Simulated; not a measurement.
**MnW₁₂S₂₆ (cell with a defect): density, localisation and related maps**

Input

```
crystal:
  lattice:
    - [-4.781620989, -4.601116942, 7.4744493696]
    - [6.375494652, -1.8404467768, 7.4744493696]
    - [-1.593873663, 6.4415637188, 7.4744493696]
  atoms:
    - { symbol: Mn, position: [0.6847075013, 0.074268703, 0.2432522882], spin: 3.0 }
    - { symbol: W, position: [0.002810016, 0.0040641189, -0.0046133145] }
    - { symbol: W, position: [0.4650515474, 0.3836562968, 0.1535005481] }
    - { symbol: W, position: [0.9234368733, 0.7725740855, 0.3062443962] }
    - { symbol: W, position: [0.3857911752, 0.1534930662, 0.4628428612] }
    - { symbol: W, position: [0.846936779, 0.5401525798, 0.6151260621] }
    - { symbol: W, position: [0.7752054167, 0.3079362487, 0.9191957906] }
    - { symbol: W, position: [0.2323449327, 0.6930658534, 0.0768096418] }
    - { symbol: W, position: [0.1553043522, 0.4634368603, 0.3834631004] }
    - { symbol: W, position: [0.6147886648, 0.8475508607, 0.5397866089] }
    - { symbol: W, position: [0.0791473219, 0.2325863928, 0.6904899459] }
    - { symbol: W, position: [0.5406463939, 0.615142586, 0.8464285082] }
    - { symbol: W, position: [0.308076115, 0.9233171964, 0.7707495874] }
    - { symbol: S, position: [0.0972550117, 0.4825377273, 0.6325098146] }
    - { symbol: S, position: [0.4056453188, 0.4037342997, 0.402571895] }
    - { symbol: S, position: [0.8656049085, 0.7903346916, 0.5561299583] }
    - { symbol: S, position: [0.3281579911, 0.1729190157, 0.7115659094] }
    - { symbol: S, position: [0.7900835064, 0.5581673739, 0.8653419838] }
    - { symbol: S, position: [0.2505771231, 0.9428299313, 0.0201922039] }
    - { symbol: S, position: [0.1730449473, 0.7139199926, 0.3253380044] }
    - { symbol: S, position: [0.6345966315, 0.0952956235, 0.4777377775] }
    - { symbol: S, position: [0.5576636673, 0.8654229904, 0.7893032796] }
    - { symbol: S, position: [0.022608602, 0.2517833265, 0.9392785624] }
    - { symbol: S, position: [0.4830616452, 0.6332059353, 0.0959183253] }
    - { symbol: S, position: [0.9288539653, 0.0255653273, 0.247335942] }
    - { symbol: S, position: [0.7139307479, 0.3123093865, 0.1755214533] }
    - { symbol: S, position: [0.9571717822, 0.3424780864, 0.4924701308] }
    - { symbol: S, position: [0.2657609138, 0.2639594598, 0.2626896295] }
    - { symbol: S, position: [0.7257635749, 0.650382228, 0.4161568687] }
    - { symbol: S, position: [0.1877333198, 0.0326556386, 0.5712634093] }
    - { symbol: S, position: [0.6492323546, 0.4171903145, 0.7245353933] }
    - { symbol: S, position: [0.1095627906, 0.8019160324, 0.8793461498] }
    - { symbol: S, position: [0.0329654976, 0.5739065136, 0.1853009503] }
    - { symbol: S, position: [0.4976911474, 0.9582860379, 0.3406791747] }
    - { symbol: S, position: [0.417515209, 0.7251766352, 0.6491955508] }
    - { symbol: S, position: [0.8816167342, 0.1108936378, 0.7984204406] }
    - { symbol: S, position: [0.3430961699, 0.493231191, 0.9559468964] }
    - { symbol: S, position: [0.7958718696, 0.8925514614, 0.1143256844] }
    - { symbol: S, position: [0.580901049, 0.1793519532, 0.04246711] }
  host:
    lattice:
      - [1.593873663, 0.9202233884, 7.4744493696]
      - [-1.593873663, 0.9202233884, 7.4744493696]
      - [0.0, -1.8404467768, 7.4744493696]
    atoms:
      - { symbol: W, position: [0.0006774491, 0.0006774491, 0.0006774491] }
      - { symbol: S, position: [0.4040742703, 0.4040742703, 0.4040742703] }
      - { symbol: S, position: [0.2639482806, 0.2639482806, 0.2639482806] }
basis:
  ecutwfc: 420
  xc_grid: 2
kpoints:
  mp_grid: { grid: [2, 2, 2], shift: [0.5, 0.5, 0.5] }
hamiltonian:
  xc: pbe
scf:
  occupations: { method: gaussian, width: 0.01 }
output:
  forces: true
  stress: false
  eigenvalues: true
  populations: true
  charged_corrections:
    defect_position: [0.69298514, 0.07760053, 0.23144668]
    epsilon: [[11.5894, 0.0, 0.0], [0.0, 11.5894, 0.0], [0.0, 0.0, 3.2073]]
  write_density: true
  write_potential: true
  elf: true
  volumetric_format: npy
magnetization:
  spin_polarized: true
relax:
  adjacent_minimum: "off"
  f_tol: 0.025
  max_steps: 45
```

Launched as:

```sh
dft run input.yaml --threads 4 --pin off --max-ram 10240MiB --backend cpu --events-out ev --progress --plain --runs-dir out
```

Spin-polarised.

Method: DFT PBE, scalar-relativistic, plane waves, PAW.

In a PAW calculation such maps are meaningful between the atoms, not at the nuclei.

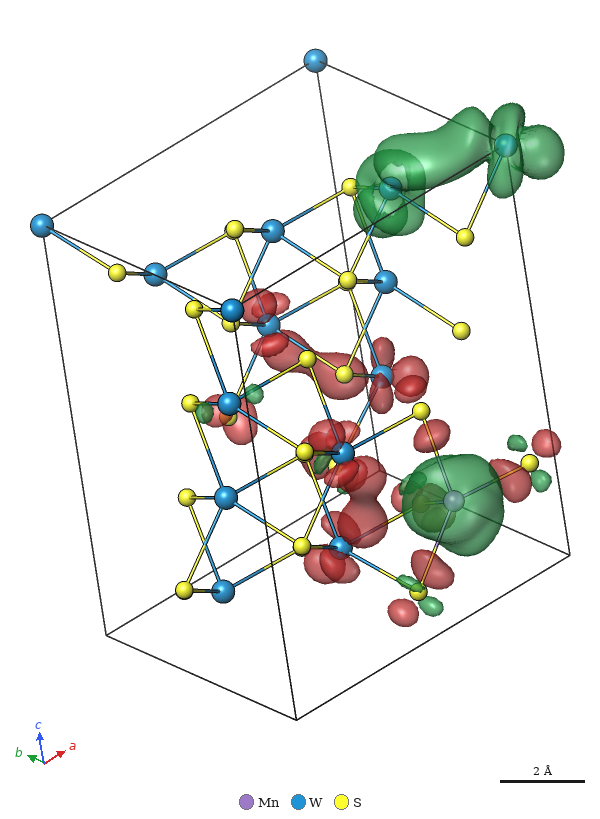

Figure 1. Isosurfaces of the magnetisation density (up minus down) at +0.008 (green) and −0.008 e/Å³ (red), seen slightly off an axis. Sticks mark near contacts.

Which atoms carry the moments, and with what signs?

The largest spin moments sit on Mn: +1.0 μB in one cell of 39 atoms, with smaller moments on other sites: W (up to +0.09 μB): a single local moment. The cell of the calculation (39 atoms) carries 1.0 μB of net spin moment.

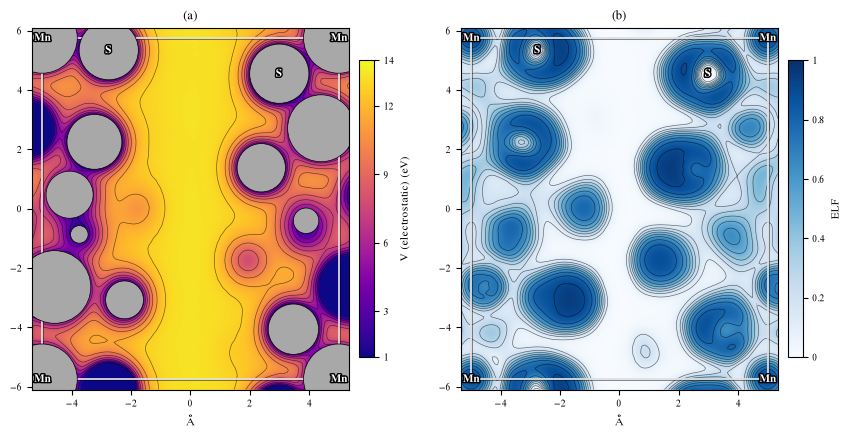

Figure 2. (a) electrostatic potential (local pseudopotential plus Hartree) felt by an electron; (b) ELF on the (110) plane of the calculation cell. Grey discs cover the atomic cores in the potential map.

Interpret the plot.

- The section cuts through Mn and S sites.
- Atoms just off the plane (W, 0.5 Å away and S, 0.4 Å away) can leave unmarked features too.
- Mn–S (2.29 Å): the ELF peaks at about 0.85 in the valence shell of S, 0.8 Å from its nucleus, and is about 0.55 at the midpoint.
- Mn–S (2.33 Å): the ELF peaks at about 0.85 in the valence shell of S, 0.8 Å from its nucleus, and is about 0.55 at the midpoint.
- The features right at Mn lie inside the PAW spheres, where the map follows smoothed inner orbitals and isn't to be read closely.
- Outside the cores the potential energy rises away from the atoms and is highest about 2.2 Å from the nearest atoms; its zero is arbitrary.

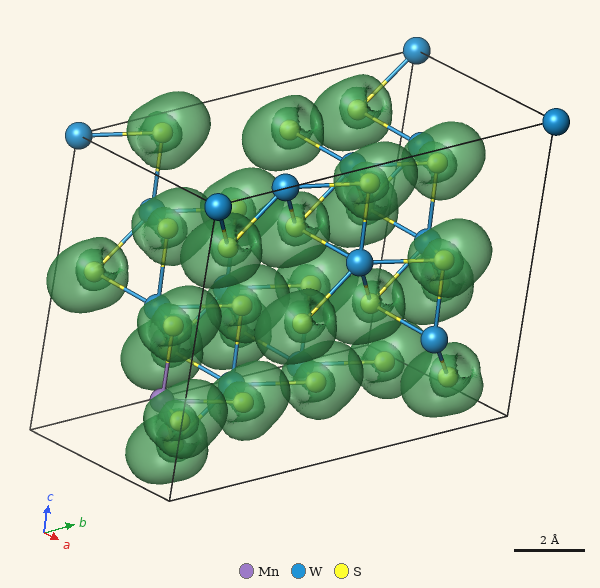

Figure 3. Isosurface of the ELF at 0.75 (green), seen slightly off an axis. Only the valence region is drawn (cores and ρ < 0.01 e/Å³ removed). Sticks mark near contacts.

Describe the localisation domains.

The surface consists of 26 regions wrapped around S (the valence shell of each), counted in one cell of 39 atoms. Any copies at cell faces, edges or corners count once. Along the contacts the grid gives the following. W–S (2.40 Å): the ELF peaks at about 0.85 in the valence shell of S, 0.8 Å from its nucleus, and is about 0.50 at the midpoint.

Cost: the PBE relaxation behind this (39 atoms in its input) took 87 s of wall time on 4 threads of Intel Xeon 6975P-C (Granite Rapids), with a peak memory of 3.9 GiB. The machine was shared, so the time is rough. The program was a development build.
